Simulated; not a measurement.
**MgO: 6 runs along one coordinate**

System: MgO (P-1, 4 atoms in the cell).
Method: DFT PBEsol, scalar-relativistic, plane waves, PAW, PAW set soft_1, no spin polarisation.

The 6 runs differ only in the geometry, by a shift of atoms along one path in a fixed cell. The shift s is measured from run 4: Mg2 moves along the Cartesian direction (0.65, 0.00, −0.76), and Mg1, O3 and O4 with it in fixed proportion. The structure derives from a Materials Project entry.

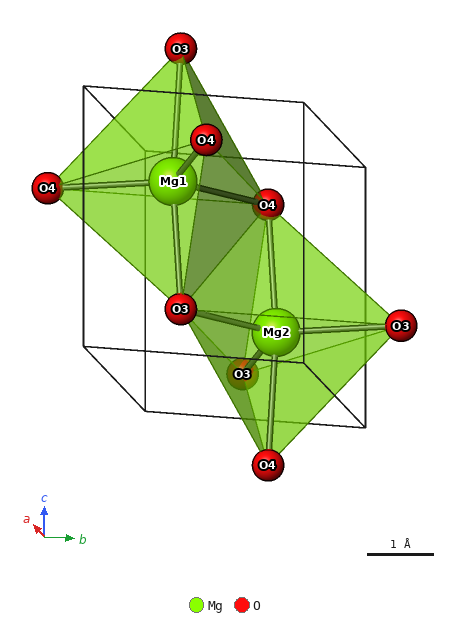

Figure 1. The structure of run 4 (polyhedral view of the cell of the calculation, set on other vectors, seen at an oblique angle; polyhedra are completed across the faces of the cell; atoms are numbered from 1 in the order of the input).

### Input of run 4
```yaml
crystal:
  lattice:
    - [3.4947663863, 0.0, 0.0]
    - [-1.7473831932, 3.0265564708, 0.0]
    - [0.0, 0.0, 4.1947132299]
  atoms:
    - { symbol: Mg, position: [0.6457210606, 0.3333333333, 0.7363637877] }
    - { symbol: Mg, position: [0.3542789394, 0.6666666667, 0.2636362123] }
    - { symbol: O, position: [0.6820886803, 0.3333333333, 0.2485696694] }
    - { symbol: O, position: [0.3179113197, 0.6666666667, 0.7514303306] }
basis:
  ecutwfc: 520.0
kpoints:
  mp_grid: { grid: [9, 9, 6] }
hamiltonian:
  xc: pbesol
  pseudopotentials: { kind: paw, paw: { folder: soft_1 } }
scf:
  occupations: { method: gaussian, width: 0.05 }
output:
  forces: true
  stress: true
  eigenvalues: true
```

Command:
```bash
dft run input.yaml --threads 1 --pin off --max-ram 2048MiB --backend cpu --events-out ev --progress --plain --runs-dir out
```

Lattice vectors (Å) and fractional positions of run 4:
```
   3.494766    0.000000    0.000000
  -1.747383    3.026556    0.000000
   0.000000    0.000000    4.194713
Mg  0.645721  0.333333  0.736364
Mg  0.354279  0.666667  0.263636
O   0.682089  0.333333  0.248570
O   0.317911  0.666667  0.751430
```

Run 3 differs from it as follows:
```diff
-    - { symbol: Mg, position: [0.6457210606, 0.3333333333, 0.7363637877] }
-    - { symbol: Mg, position: [0.3542789394, 0.6666666667, 0.2636362123] }
-    - { symbol: O, position: [0.6820886803, 0.3333333333, 0.2485696694] }
-    - { symbol: O, position: [0.3179113197, 0.6666666667, 0.7514303306] }
+    - { symbol: Mg, position: [0.6527029293, 0.3333333333, 0.7295456816] }
+    - { symbol: Mg, position: [0.3472970707, 0.6666666667, 0.2704543184] }
+    - { symbol: O, position: [0.6769480091, 0.3333333333, 0.2478545041] }
+    - { symbol: O, position: [0.3230519909, 0.6666666667, 0.7521454959] }
```

### Results, with one run withheld

```csv
run,shift s of Mg2 (Å),"free energy per atom, from the lowest run given (meV)",pressure (GPa),gap on the mesh (eV),force along the path (eV/Å)
1,−0.1128,51.36,2.06,3.25,3.348
2,−0.0752,24.78,1.31,3.26,2.314
3,−0.0376,?,?,?,?
4,0.0000,0.00,0.36,3.24,0.338
5,0.0376,1.35,0.15,3.21,−0.625
6,0.0752,11.74,0.11,3.18,−1.586
```

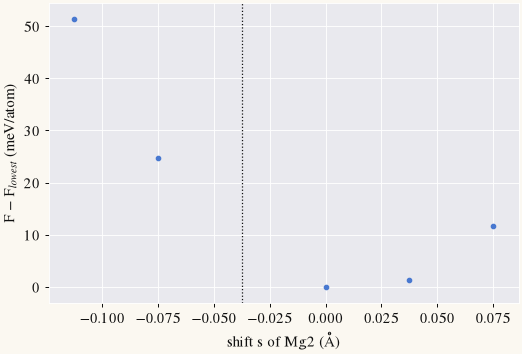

Figure 2. Free energy per atom of the runs given; the dotted line marks run 3.

Estimate the energy of run 3 from the others.

A cubic polynomial in the coordinate, fitted to the 5 runs given, misses them by at most 0.02 meV per atom. With x = s + 0.0150, it reads F = 1.9619 − 181.06 x + 3258.4 x² − 556.06 x³ (meV per atom). At run 3 it gives 7.72 meV per atom, and the run itself gives 7.75. The slope of the fit gives a force −dF/ds of 1.317 eV/Å along the path (summed over the atoms that move), and the printed forces give 1.315 eV/Å. The fit has its minimum at s = 0.0130 Å. The gap on the mesh lies between 3.18 eV (run 6) and 3.26 eV (run 2); run 3 has 3.25 eV. These are gaps of this functional on this mesh, which can miss the band edges; they aren't the measured gap.

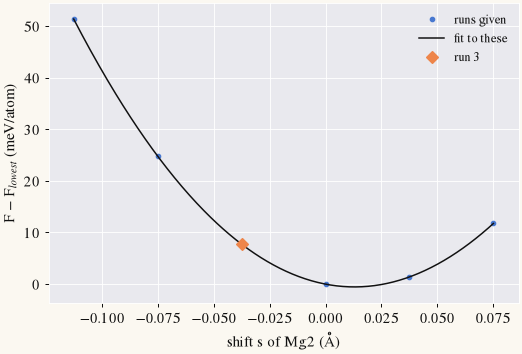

Figure 3. The fit and the withheld run.

### Output, shortened to warnings, some set-up lines, iterations and results (run 3)
```
Warning: [file] the record states the generating functional pbe (its physics header spells it `PBE`), which answers neither for hamiltonian.xc's functional nor for the pbesol family's — results may be inconsistent (PPs are generated against a specific XC)
Warning: [file] the record states the generating functional pbe (its physics header spells it `PBE`), which answers neither for hamiltonian.xc's functional nor for the pbesol family's — results may be inconsistent (PPs are generated against a specific XC)
Basis set: ecut = 520 eV, 1179 PW (Γ), exchange–correlation on 54×54×64 points (8 copies of the dense FFT grid, shifted against one another)
Symmetry: 2 space group operations
k-points: 244 of 486
Initial density: superposition of atomic densities (chi_scale 0.1, normalization cell, long waves kept (reshape's long-wave potential 0.01 eV rms))
[...]
SCF iter   1: F=—  HF=-4951.647415 eV  |F-HF|=—  |Δ(HF+E_count)|=         —  Δρ=6.78e-2  dr2=1.54e0  ethr=3.10e-3  ⟨swp⟩=6.0  Hψ=24570  notcnv=0
SCF iter   2: F=—  HF=-4951.403513 eV  |F-HF|=—  |Δ(HF+E_count)|=   2.44e-1  Δρ=3.51e-2  dr2=5.08e-1  ethr=3.10e-3  ⟨swp⟩=2.8  Hψ=10157  notcnv=0
SCF iter   3: F=—  HF=-4951.359442 eV  |F-HF|=—  |Δ(HF+E_count)|=   4.41e-2  Δρ=5.82e-3  dr2=2.24e-2  ethr=1.59e-3  ⟨swp⟩=3.3  Hψ=9162  notcnv=0  defer=7
SCF iter   4: F=—  HF=-4951.359221 eV  |F-HF|=—  |Δ(HF+E_count)|=   2.21e-4  Δρ=1.59e-3  dr2=1.05e-3  ethr=6.99e-5  ⟨swp⟩=2.9  Hψ=9218  notcnv=0
SCF iter   5: F=—  HF=-4951.360077 eV  |F-HF|=—  |Δ(HF+E_count)|=   8.56e-4  Δρ=8.99e-4  dr2=2.57e-4  ethr=3.27e-6  ⟨swp⟩=2.0  Hψ=6426  notcnv=0
SCF iter   6: F=—  HF=-4951.360035 eV  |F-HF|=—  |Δ(HF+E_count)|=   4.30e-5  Δρ=1.79e-4  dr2=7.40e-6  ethr=8.05e-7  ⟨swp⟩=2.0  Hψ=6826  notcnv=0
SCF iter   7: F=—  HF=-4951.359964 eV  |F-HF|=—  |Δ(HF+E_count)|=   7.06e-5  Δρ=2.03e-5  dr2=1.15e-7  ethr=2.31e-8  ⟨swp⟩=2.1  Hψ=6874  notcnv=0
SCF iter   8: F=-4951.359964 eV  HF=-4951.359964 eV  |F-HF|=3.27e-9  |Δ(HF+E_count)|=   2.92e-7  Δρ=2.68e-6  dr2=2.85e-9  ethr=3.13e-10  ⟨swp⟩=5.4  Hψ=22607  notcnv=0
SCF 1 converged in 8 iterations: F = -4951.359964 eV  dr2 = 2.85e-9
SCF converged after 8 iterations
Free energy (F): -4951.359964 eV
Harris-Foulkes:  -4951.359964 eV  (|F-HF|=3.27e-9)
Internal energy: -4951.359964 eV  (E = F + TS)
E sigma→0 (E₀):  -4951.359964 eV
Fermi energy:    7.550549 eV
--- Per-component energies (eV) ---
  E_band       = -650.647810
  E_kinetic    = 483.728220
  E_local      = -3842.982295  (includes V_loc(G=0)·N_el)
  E_nonlocal   = 495.744145
  E_hartree    = 1317.976179
  E_xc         = -197.769378
  E_vxc        = -254.672529  (∫ρ·V_xc dr)
  E_paw        = -892.362612  (= ΣΔE_a)
  E_vpaw       = -168.418782  (= ΣTr[D̂ρ^β])
  E_aug_tail   = 0.000426  (compensation charges beyond the density's cutoff)
  E_ewald      = -2315.882948
  E_core_change = 0.188300  (= ΣΔE_core)
  E_smearing   = -0.000000  (= −TS)
  E_closure    = -0.000000  (closes the sum)
  Σ components = -4951.359964   (vs F -4951.359964, Δ=0.00e0)
--- Forces (eV/Å), atoms counted from 1 ---
  atom   1  Mg     0.36913501    -0.02252574     1.27982237
  atom   2  Mg    -0.36913501     0.02252574    -1.27982237
  atom   3  O     -0.17327399    -0.00626430     0.07526459
  atom   4  O      0.17327399     0.00626430    -0.07526459
  max |Σ_I F_I| component: 0.00e0 eV/Å
--- Stress (GPa, compression-positive) ---
        0.110035      -0.495347       0.387340
       -0.495342       0.283590      -0.042132
        0.387338      -0.042130       1.845140
  P = ⅓ Tr σ = 0.7463 GPa (7.463 kbar)
```

The program warns: the PAW datasets were made with another functional.

Timing: 5 timed runs behind this (PBEsol single point; inputs of 4 atoms) took 1.4 to 5.4 s of wall time each (median 4.9 s), on one thread of AMD EPYC 9R45 (Zen 5). The hosts were shared with other jobs. The program was a development build.
